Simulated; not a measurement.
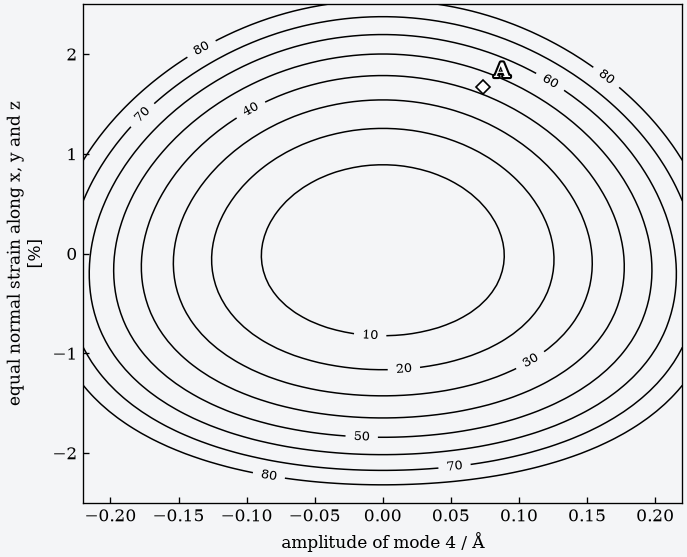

MgSe (P6_3mc, No. 186; 4 atoms in the cell). The energy is mapped over a normal mode and a strain (zone-centre modes of the 4-atom cell of this scan) (x along [1 0 0], y along [1 2 0], z along [0 0 1] of the conventional cell). The first coordinate is: amplitude of mode 4 (57 cm⁻¹), largest displacement in the unstrained cell; the second: equal normal strain along x, y and z. Nothing is relaxed (the pattern is fixed in fractional coordinates). Grid: 7 × 7 points; 28 points were computed and 21 follow by symmetry. Points are written as (first, second). Energies: meV per cell, counted from the lowest grid point. Computed with an electronic-structure code, DFT PBE, scalar-relativistic, plane waves, PAW. Settings: cutoff 520 eV, k-mesh 6×6×4 in the order of the run's cell vectors, gaussian smearing 0.05 eV, no spin polarisation.

Drawn: contour lines labelled in meV (none above 80), the point A. Between grid points the surface is interpolated.

Question: Which way does the force act at A, and how strong is it?

Answer: A, at (0.073 Å, 1.67 %), is not a stationary point. The computed force is 220 meV for each Å towards smaller values of the first coordinate and 42 meV for each 1 % towards smaller values of the second coordinate.

The run behind this (4 atoms in its input) took 8 min of wall time on one thread of Arm Neoverse V1. Command: `dft run input.yaml --threads 1 --pin off --max-ram 2048MiB --backend cpu --events-out ev --progress --plain --runs-dir out`. The host was shared with other jobs. The program was a development build.
